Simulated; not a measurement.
**Energy of ZrO₂ along a shift of atoms along one path**

System: ZrO₂ (Pc, 6 atoms in the cell).
Method: DFT PBEsol, scalar-relativistic, plane waves, PAW, PAW set soft_1, no spin polarisation.

The 5 runs differ only in the geometry, by a shift of atoms along one path in a fixed cell. The shift s is measured from run 3: O5 moves along the Cartesian direction (1.00, 0.00, 0.00), and Zr1, Zr2, O3, O4 and O6 with it in fixed proportion. The structure derives from an entry of the Crystallography Open Database.

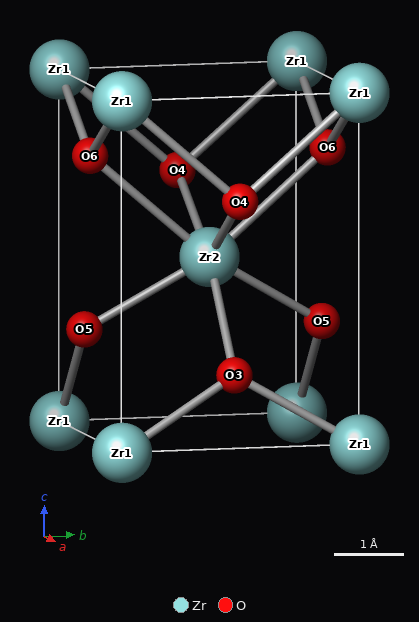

Figure 1. The structure of run 3 (ball-and-stick view of the cell of the calculation, seen slightly off an axis; atoms are numbered from 1 in the order of the input). An atom can appear more than once, as a periodic image.

**Input of run 3**
```yaml
crystal:
  lattice:
    - [3.584447277, 0.0, 0.0]
    - [0.0, 3.584447277, 0.0]
    - [0.0, 0.0, 5.1787650256]
  atoms:
    - { symbol: Zr, position: [0.0118459725, 0.0007210642, 0.0] }
    - { symbol: Zr, position: [0.5118459725, 0.5007210642, 0.5] }
    - { symbol: O, position: [-0.0694109805, 0.4953130849, 0.2012337778] }
    - { symbol: O, position: [0.001867687, 0.5005755558, 0.7012337778] }
    - { symbol: O, position: [0.4305890195, -0.0046869151, 0.2987662222] }
    - { symbol: O, position: [0.501867687, 0.0005755558, 0.7987662222] }
basis:
  ecutwfc: 520.0
kpoints:
  mp_grid: { grid: [6, 6, 6] }
hamiltonian:
  xc: pbesol
  pseudopotentials: { kind: paw, paw: { folder: soft_1 } }
scf:
  occupations: { method: gaussian, width: 0.05 }
output:
  forces: true
  stress: true
  eigenvalues: true
```

Command:
```bash
dft run input.yaml --threads 2 --pin off --max-ram 4096MiB --backend cpu --events-out ev --progress --plain --runs-dir out
```

Lattice vectors (Å) and fractional positions of run 3:
```
   3.584447    0.000000    0.000000
   0.000000    3.584447    0.000000
   0.000000    0.000000    5.178765
Zr  0.011846  0.000721  0.000000
Zr  0.511846  0.500721  0.500000
O  -0.069411  0.495313  0.201234
O   0.001868  0.500576  0.701234
O   0.430589 -0.004687  0.298766
O   0.501868  0.000576  0.798766
```

Run 4 differs from it as follows:
```diff
-    - { symbol: Zr, position: [0.0118459725, 0.0007210642, 0.0] }
-    - { symbol: Zr, position: [0.5118459725, 0.5007210642, 0.5] }
-    - { symbol: O, position: [-0.0694109805, 0.4953130849, 0.2012337778] }
-    - { symbol: O, position: [0.001867687, 0.5005755558, 0.7012337778] }
-    - { symbol: O, position: [0.4305890195, -0.0046869151, 0.2987662222] }
-    - { symbol: O, position: [0.501867687, 0.0005755558, 0.7987662222] }
+    - { symbol: Zr, position: [0.0059229863, 0.0007210642, 0.0] }
+    - { symbol: Zr, position: [0.5059229863, 0.5007210642, 0.5] }
+    - { symbol: O, position: [-0.0347054902, 0.4953130849, 0.2012337778] }
+    - { symbol: O, position: [0.0009338435, 0.5005755558, 0.7012337778] }
+    - { symbol: O, position: [0.4652945098, -0.0046869151, 0.2987662222] }
+    - { symbol: O, position: [0.5009338435, 0.0005755558, 0.7987662222] }
```

**Results, with one run withheld**

```tsv
run	shift s of O5 (Å)	free energy per atom, from the lowest run given (meV)	pressure (GPa)	gap on the mesh (eV)	force along the path (eV/Å)
1	−0.3732	158.40	10.56	3.32	4.590
2	−0.1244	36.33	3.14	3.64	1.604
3	0.0000	12.55	1.29	3.94	0.755
4	0.1244	?	?	?	?
5	0.2488	0.00	0.03	4.03	0.000
```

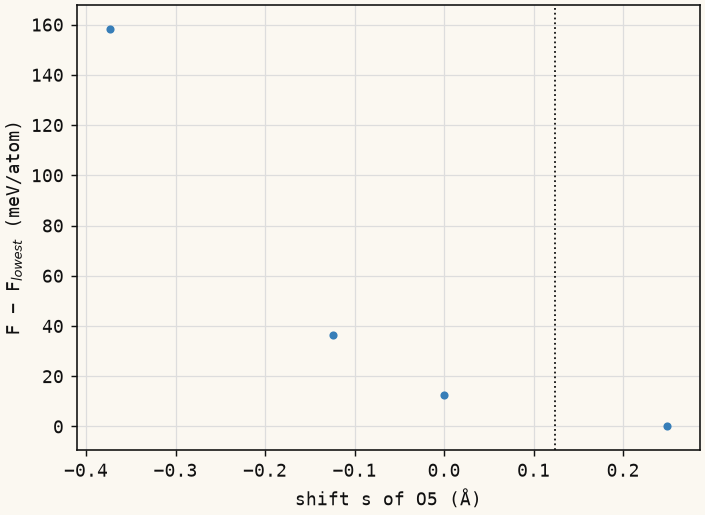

Figure 2. Free energy per atom of the runs given; the dotted line marks run 4.

What should run 4 give?

A quadratic polynomial in the coordinate, fitted to the 4 runs given, misses them by at most 3.80 meV per atom. With x = s + 0.0622, it reads F = 22.158 − 252.22 x + 589.75 x² (meV per atom). At run 4 it gives −4.37 meV per atom, and the run itself gives 2.52. The slope of the fit gives a force −dF/ds of 0.193 eV/Å along the path (summed over the atoms that move), and the printed forces give 0.264 eV/Å. The fit has its minimum at s = 0.1516 Å. The fit misses that run by 6.89 meV per atom. The gap on the mesh lies between 3.32 eV (run 1) and 4.11 eV (run 4); run 4 has 4.11 eV. These are gaps of this functional on this mesh, which can miss the band edges; they aren't the measured gap.

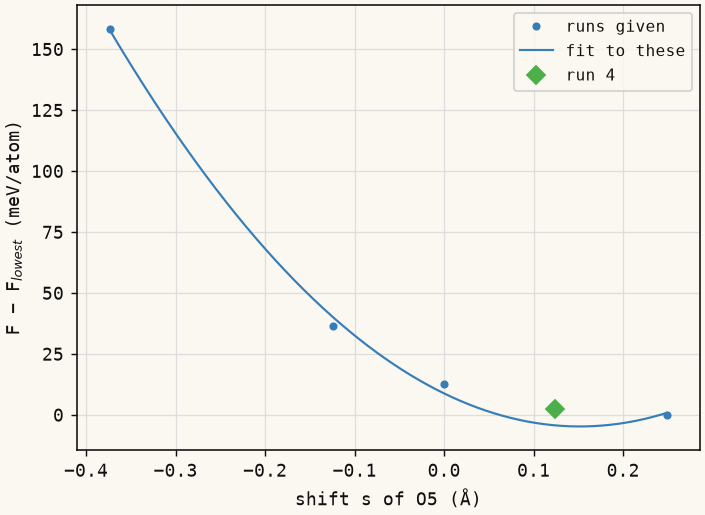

Figure 3. The fit and the withheld run.

**Output, shortened to warnings, some set-up lines, iterations and results (run 4)**
```
Warning: [file] the record states the generating functional pbe (its physics header spells it `PBE`), which answers neither for hamiltonian.xc's functional nor for the pbesol family's — results may be inconsistent (PPs are generated against a specific XC)
Warning: [file] the record states the generating functional pbe (its physics header spells it `PBE`), which answers neither for hamiltonian.xc's functional nor for the pbesol family's — results may be inconsistent (PPs are generated against a specific XC)
Basis set: ecut = 520 eV, 1819 PW (Γ), exchange–correlation on 54×54×80 points (8 copies of the dense FFT grid, shifted against one another)
Symmetry: 2 space group operations
k-points: 80 of 216 (time reversal used)
Initial density: superposition of atomic densities (chi_scale 0.1, normalization cell, long waves kept (reshape's long-wave potential 0.00 eV rms))
[...]
SCF iter   1: F=—  HF=-10511.590912 eV  |F-HF|=—  |Δ(HF+E_count)|=         —  Δρ=5.38e-2  dr2=1.62e0  ethr=3.10e-3  ⟨swp⟩=5.7  Hψ=9959  notcnv=0
SCF iter   2: F=—  HF=-10511.484698 eV  |F-HF|=—  |Δ(HF+E_count)|=   1.06e-1  Δρ=3.19e-2  dr2=4.88e-1  ethr=3.10e-3  ⟨swp⟩=2.0  Hψ=3333  notcnv=0  defer=81
SCF iter   3: F=—  HF=-10511.471013 eV  |F-HF|=—  |Δ(HF+E_count)|=   1.37e-2  Δρ=1.48e-2  dr2=1.56e-1  ethr=1.02e-3  ⟨swp⟩=2.1  Hψ=3569  notcnv=0  defer=160
SCF iter   4: F=—  HF=-10511.442096 eV  |F-HF|=—  |Δ(HF+E_count)|=   2.89e-2  Δρ=3.05e-3  dr2=5.53e-3  ethr=3.26e-4  ⟨swp⟩=2.0  Hψ=3839  notcnv=0  defer=160
SCF iter   5: F=—  HF=-10511.445257 eV  |F-HF|=—  |Δ(HF+E_count)|=   3.16e-3  Δρ=6.23e-4  dr2=2.33e-4  ethr=1.15e-5  ⟨swp⟩=2.8  Hψ=3492  notcnv=0
SCF iter   6: F=—  HF=-10511.445421 eV  |F-HF|=—  |Δ(HF+E_count)|=   1.64e-4  Δρ=1.79e-4  dr2=1.75e-5  ethr=4.86e-7  ⟨swp⟩=2.0  Hψ=3461  notcnv=0
SCF iter   7: F=—  HF=-10511.445461 eV  |F-HF|=—  |Δ(HF+E_count)|=   4.05e-5  Δρ=1.52e-4  dr2=1.27e-5  ethr=3.65e-8  ⟨swp⟩=2.0  Hψ=3518  notcnv=0
SCF iter   8: F=-10511.445459 eV  HF=-10511.445459 eV  |F-HF|=1.41e-7  |Δ(HF+E_count)|=   2.38e-6  Δρ=1.45e-5  dr2=5.49e-8  ethr=2.08e-10  ⟨swp⟩=4.0  Hψ=10696  notcnv=0
SCF 1 converged in 8 iterations: F = -10511.445459 eV  dr2 = 5.49e-8
SCF converged after 8 iterations
Free energy (F): -10511.445459 eV
Harris-Foulkes:  -10511.445459 eV  (|F-HF|=1.41e-7)
Internal energy: -10511.445459 eV  (E = F + TS)
E sigma→0 (E₀):  -10511.445459 eV
Fermi energy:    13.242781 eV
--- Per-component energies (eV) ---
  E_band       = -139.157242
  E_kinetic    = 1309.813224
  E_local      = -2261.503325  (includes V_loc(G=0)·N_el)
  E_nonlocal   = 358.057162
  E_hartree    = 774.990310
  E_xc         = -594.130216
  E_vxc        = -732.976375  (∫ρ·V_xc dr)
  E_paw        = -6446.316997  (= ΣΔE_a)
  E_vpaw       = -362.529221  (= ΣTr[D̂ρ^β])
  E_aug_tail   = 0.000818  (compensation charges beyond the density's cutoff)
  E_ewald      = -3652.829029
  E_core_change = 0.472594  (= ΣΔE_core)
  E_smearing   = -0.000000  (= −TS)
  E_closure    = -0.000000  (closes the sum)
  Σ components = -10511.445459   (vs F -10511.445459, Δ=0.00e0)
--- Forces (eV/Å), atoms counted from 1 ---
  atom   1  Zr    -0.11339970    -0.15822907    -0.07102863
  atom   2  Zr    -0.11339970    -0.15822907     0.07102863
  atom   3  O      0.11275783     0.18008894    -0.11869632
  atom   4  O      0.00061683    -0.02186106     0.03980478
  atom   5  O      0.11275783     0.18008894     0.11869632
  atom   6  O      0.00061683    -0.02186106    -0.03980478
  max |Σ_I F_I| component: 5.01e-5 eV/Å
--- Stress (GPa, compression-positive) ---
        1.157907      -0.071136       0.000000
       -0.071136      -0.247515       0.000000
        0.000000       0.000000       0.061310
  P = ⅓ Tr σ = 0.3239 GPa (3.239 kbar)
```

Warnings of the run: the PAW datasets were made with another functional.

Time and hardware: 5 timed runs behind this (PBEsol single point; inputs of 6 atoms) took 9.5 to 13 s of wall time each (median 11 s), on 2 threads of Arm Neoverse V1. The hosts were shared, and the program was a development build.
